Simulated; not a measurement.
The cell of AgBiSe2 (R-3m, No. 166). The cell is taken from a calculation's input that goes back to an entry of the Crystallography Open Database (an earlier step may have relaxed or displaced it).

```yaml
crystal:
  lattice:
    - [4.16463, 0.00000, 0.00000]
    - [-2.08232, 3.60668, 0.00000]
    - [0.00000, 0.00000, 19.79252]
  atoms:
    - { symbol: Ag, position: [0.00000, 0.00000, 0.00000] }
    - { symbol: Bi, position: [0.33333, 0.66667, 0.16667] }
    - { symbol: Se, position: [0.66667, 0.33333, 0.07333] }
    - { symbol: Se, position: [0.00000, 0.00000, 0.26000] }
    - { symbol: Ag, position: [0.66667, 0.33333, 0.33333] }
    - { symbol: Bi, position: [0.00000, 0.00000, 0.50000] }
    - { symbol: Se, position: [0.33333, 0.66667, 0.40667] }
    - { symbol: Se, position: [0.66667, 0.33333, 0.59333] }
    - { symbol: Ag, position: [0.33333, 0.66667, 0.66667] }
    - { symbol: Bi, position: [0.66667, 0.33333, 0.83333] }
    - { symbol: Se, position: [0.00000, 0.00000, 0.74000] }
    - { symbol: Se, position: [0.33333, 0.66667, 0.92667] }
```

At each point the valence sum V of an Ag+ ion is computed from the anions within 5 Å (s = exp((R0 − d)/b), R0 fitted to published crystal structures with b = 0.37 Å; R0: Ag+–Se 2.187 Å). Points too close to the other cations are excluded (2.2 Å from Bi). The other Ag+ ions are ignored. This is an empirical screen for pathways, not an energy calculation.

Along which directions could Ag+ move by this screen (counting the regions that come within 0.6 Å of a Ag site)?

No path opens below 0.7 v.u. These are grid estimates, good to about 0.1 v.u.

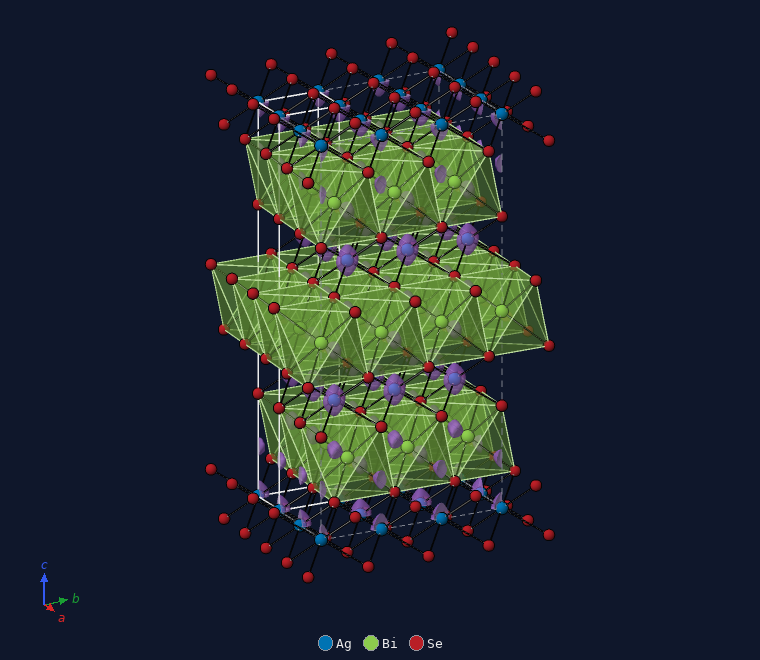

Bond-valence mismatch map for Ag+ in AgBiSe2 (R-3m): the purple surface encloses the points where |V − 1| < 0.5 v.u. (3×3×1 cells, view slightly off an axis). Pale faces close the region where the drawn box cuts it.

What is the valence sum at the Ag sites themselves?

1.12 v.u., against the formal 1.

Cost: the r2SCAN single point behind this (4 atoms in its input) took 31 s of wall time on 2 threads (processor not recorded). The program was a development build.
